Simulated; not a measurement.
# Geometry relaxation, with input and output: WSi6 (part 5 of 5)

The same run, continued: WSi6 (slab, 7 atoms in the cell); DFT PBEsol, scalar-relativistic, plane waves, PAW, spin-polarised; cutoff 420 eV, 9×9×1 k-mesh, Gaussian smearing of 0.05 eV, collinear spins. The structure derives from a Materials Project entry. The input holds or restrains some coordinates. It belongs to a series of runs on one base structure; here: W put at a hollow Si-Si site.

Geometry of the input (Å; fractional positions):
```
3.8249  0.0000  0.0000
-1.9124  3.3125  0.0000
0.0000  0.0000  26.1211
Si 0.6667  0.3333  0.3254
Si 0.3333  0.6667  0.3559
Si 0.3333  0.6667  0.4465
Si 0.6667  0.3333  0.4756
Si 0.6667  0.3333  0.5673
Si 0.3333  0.6667  0.5929
W  0.0000  0.0000  0.6550
```

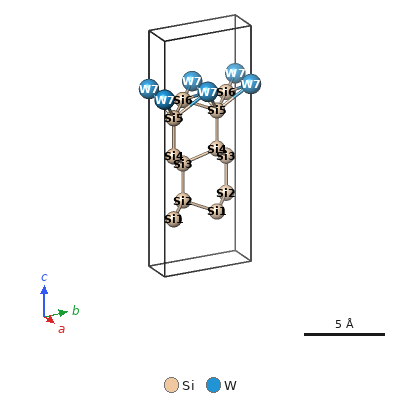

*The geometry at step 4 of the log (ball-and-stick view of the 1 × 2 repeat of the cell, with the vacuum cut short, seen slightly off an axis; atoms are numbered from 1 in the order of the input).*

### Log, continued
```
relax step   8: F+E_penalty+E_count = -13980.51127855 eV  Δ(F+E_penalty+E_count) = -1.522e-4 eV  max|allowed force component| = 5.707e-3 eV/Å  Δτ_max = 0.0043 Å  (6 SCF iters, accepted)
WARN: The output density's exchange-correlation potential varies sharply where the density is thin. Do not read a vacuum level from v_tot or v_xc, or from such a field of the output density. On a cell that repeats whose density bears no net charge and no dipole along the vacuum's axis use v_es (v_loc + v_h of the components); under efield.dipole_correction with no amplitude use v_es + v_field, which holds any external_charges[].barrier, or the levels of the report's work_function block, which leave it out; under a non-zero efield.amplitude the vacuum is tilted and has no level; on a cell that repeats and bears such a dipole with no correction it is tilted too, and efield.dipole_correction with no amplitude gives each side of its ramp a level where efield: is served; in a cell that repeats whose density bears a net charge (total_charge, or a fill off its count) it is curved and has none; of a slab under crystal.periodic whose density bears no net charge use v_es, which has a level on each side, short of where the two are joined; of another it falls or rises all the way out and has none; of a slab beside external_charges read slab_vacuum_level instead, which it has where they leave it neutral. The grid or the basis barely resolves most such structure, and the values can differ between equally converged runs; as a rule a tighter scf.convergence.dr2_threshold does not remove it. Where the density itself ripples (under the LDA too) a higher basis.ecutwfc lessens it. The files hold the spikes' plane waves up to the density's cutoff. Files: v_tot_of_output_density and the like, and their columns of v_z.tsv (output.write_potential); v_xc_of_output_density and the like, and their columns of v_comp_z.tsv (output.write_potential_components). Measured: with its Gaussian average of σ = 0.25 Å subtracted twice, the exchange-correlation potential is over 0.1 eV at 23 of the grid points where the equally averaged density (valence and model cores) is under 1e-3 e/Å³, and 0.247 eV at the most among them, at an averaged density of 6.1e-9 e/Å³. The input density's (outcome.potential() and, of a run that writes arrays, v_tot and v_xc) is over 0.1 eV, so measured, at 93 points of its own thin density, 1.51 eV at the most. See output.write_potential in the manual, Limitations
SCF converged after 6 iterations
Magnetization: -0.2941 μB (18.8529 up, 19.1471 down)
Absolute magnetization: 1.5690 μB (∫|ρ↑−ρ↓|, with the PAW one-centre terms)
Spin contamination: 0.6105 ħ² per cell (⟨S²⟩ above its minimum at these occupations)
Per-site moments (μB) at R_I (Å): [(-0.21245553312121132, 0.968411702367447), (-0.03159331236631571, 0.968411702367447), (-0.051859250128361484, 0.9664891886714738), (-0.01597007355010404, 0.9636125737450961), (-0.01801070066407453, 0.9636125737450961), (0.011196706510454705, 0.9400087106140692), (0.25659243810632043, 0.9400087106140692)]
Free energy (F): -13980.511279 eV
Harris-Foulkes:  -13980.511279 eV  (|F-HF|=1.91e-9)
Internal energy: -13980.505432 eV  (E = F + TS)
E sigma→0 (E₀):  -13980.508355 eV
Entropy (-TS):   -0.005846 eV (-0.835 meV/atom)
Fermi energy:    0.669402 eV
Dipole field:    D = 0.016505 V/Å  (p = 0.030186 e·Å, saw-weighted, corrected)
Work function:   Φ+ = 4.3012 eV   Φ− = 4.7324 eV
Levels:          The Fermi level and band energies are counted from a zero that moves with the ramp; work functions are not
--- Per-component energies (eV) ---
  E_band       = -488.683598
  E_kinetic    = 703.170018
  E_local      = -19203.234370  (includes V_loc(G=0)·N_el)
  E_nonlocal   = 164.216533
  E_hartree    = 9256.388832
  E_xc         = -594.661113
  E_vxc        = -521.280726  (∫ρ·V_xc dr)
  E_paw        = -11431.310069  (= ΣΔE_a)
  E_vpaw       = -143.834582  (= ΣTr[D̂ρ^β])
  E_aug_tail   = -0.000034  (compensation charges beyond the density's cutoff)
  E_efield     = 0.000249  (sawtooth field / dipole correction)
  E_vefield    = -0.489858  (∫n·V_field dr)
  E_ewald      = 7124.513364
  E_core_change = 0.411156  (= ΣΔE_core)
  E_smearing   = -0.005846  (= −TS)
  E_closure    = 0.000000  (closes the sum)
  Σ components = -13980.511279   (vs F -13980.511279, Δ=0.00e0)
--- Forces (eV/Å), atoms counted from 1 ---
  atom   1  Si     0.00000000     0.00000000     0.43287415
  atom   2  Si     0.00000000    -0.00000000    -0.64697665
  atom   3  Si     0.00000000    -0.00000000     0.21657017
  atom   4  Si     0.00000000     0.00000000    -0.00570691
  atom   5  Si     0.00000000     0.00000000    -0.00561691
  atom   6  Si     0.00000000     0.00000000     0.00446241
  atom   7  W      0.00000000     0.00000000     0.00446066
  max |Σ_I F_I| component: 6.69e-5 eV/Å
--- Band table (eV; the first three rows and the last of 24) ---
  k-point 0 ↑: bands = ["-72.6392", "-37.1726", "-37.0427", "-37.0427", "-11.8278", "-10.7411", "-9.5705", "-6.1382", "-3.8977", "-3.8977", "-3.8868", "-1.1785", "-0.7621", "-0.7621", "-0.2781", "-0.2781", "-0.1410", "0.5791", "0.5791", "1.2343", "1.6799", "2.6272", "2.9627", "2.9627", "3.7107", "3.7107", "3.8536", "4.4994"]
  k-point 1 ↑: bands = ["-72.6390", "-37.1719", "-37.0496", "-37.0443", "-11.6604", "-10.5914", "-9.4218", "-6.0489", "-4.3603", "-3.8061", "-3.7782", "-1.4998", "-1.3231", "-0.9165", "-0.8692", "-0.5094", "-0.2314", "0.1808", "0.3248", "1.1496", "2.2103", "2.8744", "3.1264", "3.3080", "3.8511", "4.0675", "4.1182", "4.5600"]
  k-point 2 ↑: bands = ["-72.6387", "-37.1698", "-37.0669", "-37.0483", "-11.1767", "-10.1510", "-8.9839", "-6.0675", "-5.0443", "-3.8177", "-3.5995", "-2.7006", "-2.3787", "-1.6123", "-1.1524", "-0.7805", "-0.7801", "-0.1644", "0.5012", "1.0484", "2.1869", "2.9212", "3.2042", "3.2166", "3.6431", "4.6023", "4.7624", "4.9213"]
  k-point 11 ↓: bands = ["-72.4733", "-36.9098", "-36.9032", "-36.8490", "-8.7492", "-8.2835", "-7.9899", "-7.0859", "-6.5542", "-6.0984", "-5.1370", "-3.9604", "-3.0105", "-2.8424", "-2.7436", "-1.8775", "-0.9456", "-0.1096", "0.0832", "1.6186", "1.7694", "2.4482", "2.7590", "3.5105", "3.9296", "4.2341", "5.6369", "6.3088"]
--- Relaxed structure (8 steps of the walk, 8 accepted, 0 SCFs on fresh bases) ---
  F+E_penalty+E_count = -13980.51127855 eV   max|allowed force component| = 5.707e-3 eV/Å
  atoms:
    - { symbol: Si, position: [0.6666666666666667, 0.33333333333333337, 0.32540703390000003] }
    - { symbol: Si, position: [0.33333333333333337, 0.6666666666666667, 0.3559122529] }
    - { symbol: Si, position: [0.33333333333333337, 0.6666666666666667, 0.44646421000000003] }
    - { symbol: Si, position: [0.6666666666666667, 0.33333333333333337, 0.47643966842440594] }
    - { symbol: Si, position: [0.6666666666666667, 0.33333333333333337, 0.5658703448982471] }
    - { symbol: Si, position: [0.33333333333333337, 0.6666666666666667, 0.5990246399411908] }
    - { symbol: W, position: [8.09144928162398e-34, 1.618289856324796e-33, 0.6205580401915984] }
--- Löwdin populations: 7 sites ---
  site symbol       q [e]    m [muB]
     0     Si      3.9397    -0.6891
     1     Si      3.9771    -0.0081
     2     Si      3.9660    -0.1227
     3     Si      3.9820    -0.0306
     4     Si      3.7921    -0.0362
     5     Si      3.9160     0.0302
     6      W     13.9874     0.5601
  spilling = 0.011568 (of n_electrons = 38.000000)
```

### File populations.tsv
```
# site	symbol	l	j	q_up	q_dn
# orbitals = lowdin
# n_electrons = 38.000000
# spilling = 0.011568
0	Si	0_3S	-	0.621406	0.708496
0	Si	1_3P	-	1.003901	1.605935
1	Si	0_3S	-	0.594904	0.594465
1	Si	1_3P	-	1.389597	1.398148
2	Si	0_3S	-	0.590633	0.612490
2	Si	1_3P	-	1.330991	1.431882
3	Si	0_3S	-	0.591856	0.600075
3	Si	1_3P	-	1.383830	1.406258
4	Si	0_3S	-	0.547225	0.555736
4	Si	1_3P	-	1.330733	1.358397
5	Si	0_3S	-	0.541646	0.544045
5	Si	1_3P	-	1.431471	1.398862
6	W	0_5S	-	0.967915	0.968030
6	W	0_6S	-	0.323746	0.255207
6	W	1_5P	-	2.979542	2.978095
6	W	2_5D	-	3.002590	2.512324
```

### Trajectory as extended XYZ (Å, eV, eV/Å), 8 frames, from step=1 to step=8
```
7
Lattice="3.8249 0.0000 0.0000 -1.9124 3.3125 0.0000 0.0000 0.0000 26.1211" Properties=species:S:1:pos:R:3:forces:R:3 step=1 energy=-13978.47021
Si    1.9124    1.1041    8.5000    0.0000   0.0000   0.4607
Si    0.0000    2.2083    9.2968    0.0000   0.0000  -0.4778
Si    0.0000    2.2083   11.6622    0.0000   0.0000  -0.0368
Si    1.9124    1.1041   12.4243    0.0000   0.0000   0.0518
Si    1.9124    1.1041   14.8176    0.0000   0.0000   0.7653
Si    0.0000    2.2083   15.4882    0.0000   0.0000   2.5254
W     0.0000    0.0000   17.1082    0.0000   0.0000  -3.2886
7
Lattice="3.8249 0.0000 0.0000 -1.9124 3.3125 0.0000 0.0000 0.0000 26.1211" Properties=species:S:1:pos:R:3:forces:R:3 step=2 energy=-13979.35055
Si    1.9124    1.1041    8.5000    0.0000   0.0000   0.5145
Si    0.0000    2.2083    9.2968    0.0000   0.0000  -0.5488
Si    0.0000    2.2083   11.6622    0.0000   0.0000   0.2003
Si    1.9124    1.1041   12.4448    0.0000   0.0000   0.3631
Si    1.9124    1.1041   14.8734    0.0000   0.0000   0.6161
Si    0.0000    2.2083   15.6000    0.0000   0.0000   1.5680
W     0.0000    0.0000   16.9133    0.0000   0.0000  -2.7141
7
Lattice="3.8249 0.0000 0.0000 -1.9124 3.3125 0.0000 0.0000 0.0000 26.1211" Properties=species:S:1:pos:R:3:forces:R:3 step=3 energy=-13979.92332
Si    1.9124    1.1041    8.5000    0.0000   0.0000   0.4836
Si    0.0000    2.2083    9.2968    0.0000   0.0000  -0.5854
Si    0.0000    2.2083   11.6622    0.0000   0.0000   0.4732
Si    1.9124    1.1041   12.4766    0.0000   0.0000   0.4424
Si    1.9124    1.1041   14.9202    0.0000   0.0000   0.2715
Si    0.0000    2.2083   15.6731    0.0000   0.0000   0.9830
W     0.0000    0.0000   16.7183    0.0000   0.0000  -2.0695
7
Lattice="3.8249 0.0000 0.0000 -1.9124 3.3125 0.0000 0.0000 0.0000 26.1211" Properties=species:S:1:pos:R:3:forces:R:3 step=4 energy=-13980.30474
Si    1.9124    1.1041    8.5000    0.0000   0.0000   0.4292
Si    0.0000    2.2083    9.2968    0.0000   0.0000  -0.5756
Si    0.0000    2.2083   11.6622    0.0000   0.0000   0.6970
Si    1.9124    1.1041   12.5113    0.0000   0.0000   0.2544
Si    1.9124    1.1041   14.9445    0.0000   0.0000  -0.2146
Si    0.0000    2.2083   15.7224    0.0000   0.0000   0.8265
W     0.0000    0.0000   16.5234    0.0000   0.0000  -1.4156
7
Lattice="3.8249 0.0000 0.0000 -1.9124 3.3125 0.0000 0.0000 0.0000 26.1211" Properties=species:S:1:pos:R:3:forces:R:3 step=5 energy=-13980.46563
Si    1.9124    1.1041    8.5000    0.0000   0.0000   0.4256
Si    0.0000    2.2083    9.2968    0.0000   0.0000  -0.5561
Si    0.0000    2.2083   11.6622    0.0000   0.0000   0.7292
Si    1.9124    1.1041   12.5240    0.0000   0.0000  -0.0555
Si    1.9124    1.1041   14.9270    0.0000   0.0000  -0.6816
Si    0.0000    2.2083   15.7840    0.0000   0.0000  -0.0778
W     0.0000    0.0000   16.3285    0.0000   0.0000   0.2161
7
Lattice="3.8249 0.0000 0.0000 -1.9124 3.3125 0.0000 0.0000 0.0000 26.1211" Properties=species:S:1:pos:R:3:forces:R:3 step=6 energy=-13980.50683
Si    1.9124    1.1041    8.5000    0.0000   0.0000   0.4238
Si    0.0000    2.2083    9.2968    0.0000   0.0000  -0.6755
Si    0.0000    2.2083   11.6622    0.0000   0.0000   0.0297
Si    1.9124    1.1041   12.4114    0.0000   0.0000   0.3103
Si    1.9124    1.1041   14.7616    0.0000   0.0000  -0.1203
Si    0.0000    2.2083   15.6241    0.0000   0.0000   0.0103
W     0.0000    0.0000   16.1862    0.0000   0.0000   0.0180
7
Lattice="3.8249 0.0000 0.0000 -1.9124 3.3125 0.0000 0.0000 0.0000 26.1211" Properties=species:S:1:pos:R:3:forces:R:3 step=7 energy=-13980.51113
Si    1.9124    1.1041    8.5000    0.0000   0.0000   0.4318
Si    0.0000    2.2083    9.2968    0.0000   0.0000  -0.6505
Si    0.0000    2.2083   11.6622    0.0000   0.0000   0.1951
Si    1.9124    1.1041   12.4409    0.0000   0.0000   0.0630
Si    1.9124    1.1041   14.7822    0.0000   0.0000  -0.0486
Si    0.0000    2.2083   15.6470    0.0000   0.0000   0.0098
W     0.0000    0.0000   16.2106    0.0000   0.0000  -0.0003
7
Lattice="3.8249 0.0000 0.0000 -1.9124 3.3125 0.0000 0.0000 0.0000 26.1211" Properties=species:S:1:pos:R:3:forces:R:3 step=8 energy=-13980.51128
Si    1.9124    1.1041    8.5000    0.0000   0.0000   0.4329
Si    0.0000    2.2083    9.2968    0.0000   0.0000  -0.6470
Si    0.0000    2.2083   11.6622    0.0000   0.0000   0.2166
Si    1.9124    1.1041   12.4451    0.0000   0.0000  -0.0057
Si    1.9124    1.1041   14.7812    0.0000   0.0000  -0.0056
Si    0.0000    2.2083   15.6472    0.0000   0.0000   0.0045
W     0.0000    0.0000   16.2097    0.0000   0.0000   0.0045
```

### Key numbers

- outcome: converged under the restraints of the input
- electrons treated: 38
- free energy: −13980.5113 eV
- work function, top face: 4.30 eV
- work function, bottom face: 4.73 eV
- Fermi energy: 0.669 eV
- gap on the k-point mesh: none (metallic)
- net moment of the cell: −0.29 μB
- integrated absolute moment: 1.57 μB
- final volume: 330.95 Å³
- work function (upper face): 4.30 eV
- largest force (length of the vector) at the end, held atoms and coordinates included: 0.647 eV/Å
- hardware: 1 thread of Intel Xeon (Granite Rapids), 32 GiB of memory available, shared host
- wall time: 5.8 min
- peak memory: 0.67 GiB

### Remarks

The electronic state found may not be the lowest one. Notes on the run: the magnetisation did not meet its threshold; the exchange-correlation potential is rough where the density is thin. Spin–orbit coupling is left out, which matters for W.
